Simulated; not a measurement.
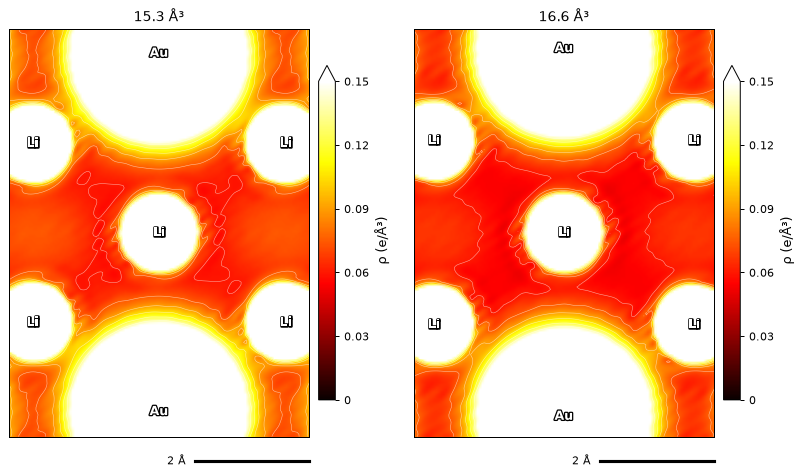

Li3Au. The valence pseudo-density of cells scaled evenly to different volumes (given per atom above each panel), on the (101̄) plane of each (indices in the axes of the cell below), at one length scale and on one colour scale.

Theory: Kohn-Sham DFT of a periodic cell, PBE, built-in PAW.

The largest cell:

```xyz
4
Lattice="0.0000 3.2128 3.2128 3.2128 0.0000 3.2128 3.2128 3.2128 0.0000" Properties=species:S:1:pos:R:3 pbc="T T T"
Au    0.0000    0.0000    0.0000
Li    3.2128    3.2128    3.2128
Li    4.8192    4.8192    4.8192
Li    1.6064    1.6064    1.6064
```

| volume (Å³/atom) | Li–Li contact in the plane (Å) | ρ at its midpoint (e/Å³) | pressure (GPa) | 
| --- | --- | --- | --- |
| 15.33 | 2.711 | 0.061 | 0.6 | 
| 16.27 | 2.765 | ? | ? | 
| 16.58 | 2.782 | 0.055 | −1.9 | 

> What values belong in the row with question marks?

Over the known rows ln ρ falls by 1.46 per Å of Li–Li distance (the line through the two), which gives 0.056 e/Å³ at 2.765 Å; the calculation gives 0.057 e/Å³. For the pressure, a straight line in volume between the neighbouring rows gives −1.3 GPa; the calculation gives −1.3.

Run times: 3 timed runs behind this (PBE single point; inputs of 4 atoms) took 1.1 s of wall time each, on 2 threads of Arm Neoverse V1. Launch command: `dft run input.yaml --threads 2 --pin off --max-ram 5120MiB --backend cpu --events-out ev --progress --plain --runs-dir out`. The hosts were shared, and the program was a development build.
